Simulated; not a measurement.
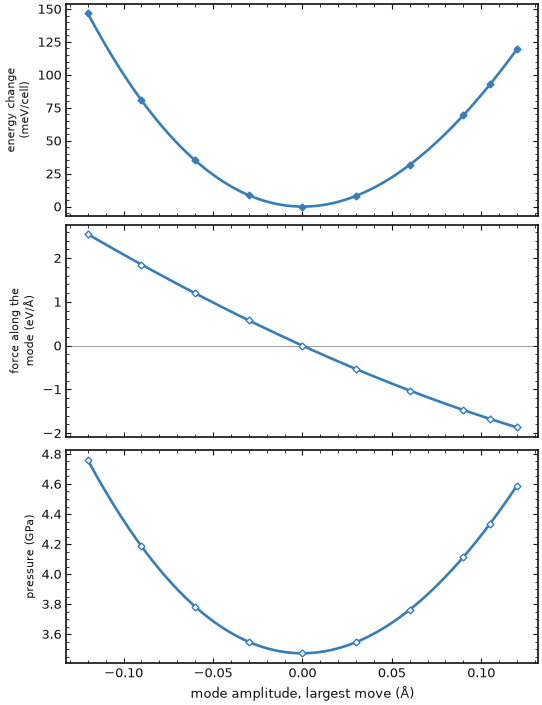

Computed with an electronic-structure code: a normal mode of the cell frozen into a crystal at growing amplitude, by plane-wave density functional theory with PAW datasets, free energies less that of the undisturbed cell, pressure positive in compression; scalar-relativistic. Level: PBE with D3(BJ), no spin polarisation.

- wave cutoff: 420 eV
- k mesh: 12×12×10
- occupations: Gaussian
- smearing width: 0.15 eV
- k shift: (0, 0, 0) (mesh steps)
- start: as given

Structure:
```xyz
3
Lattice="3.7240 0.0000 0.0000 -1.8620 3.2251 0.0000 0.0000 0.0000 5.0620" Properties=species:S:1:pos:R:3 pbc="T T T"
Pt    0.0000    0.0000    0.0000
Se    0.0000    2.1501    1.2655
Se    1.8620    1.0750    3.7965
```

Displacement pattern for amplitude 1 (x, y, z for each atom, in the order of the cell):
```json
{"atom": "Pt1", "x": "0.00", "y": "0.00", "z": "0.00"}
{"atom": "Se2", "x": "0.00", "y": "1.00", "z": "0.00"}
{"atom": "Se3", "x": "0.00", "y": "-1.00", "z": "0.00"}
```

Figure. Energy change, force along the mode and pressure against mode amplitude for PtSe₂, space group P-3m1 (No. 164).

The energy rises on both sides of the starting structure, which is therefore the lowest of these points. The energy change is 146.6 meV/cell at mode amplitude −0.120 Å and 119.5 meV/cell at 0.120 Å; the lowest computed point is at mode amplitude 0.000 Å (0.0 meV/cell), and no other minimum shows. The force along the mode falls from 2.55 eV/Å at mode amplitude −0.120 Å to −1.87 eV/Å at 0.120 Å, and changes sign near 0.000 Å. The pressure goes from 4.759 GPa at mode amplitude −0.120 Å to 4.589 GPa at 0.120 Å, not monotonically, with a low of 3.472 GPa at 0.000 Å. The harmonic force constant k (E = k x²/2 near the start) is 18.6 eV/Å².

Keep in mind: reference crystal is not relaxed.

Run times: 10 of the runs behind this (PBE+D3(BJ) single point; inputs of 3 atoms) needed 5.3 to 17 s of wall time each (median 13 s), on 2 threads of Arm Neoverse V2. Launch command: `dft run input.yaml --threads 2 --pin off --max-ram 5120MiB --backend cpu --events-out ev --progress --plain --runs-dir out`. The hosts were shared, so the times are rough. The program was a development build.
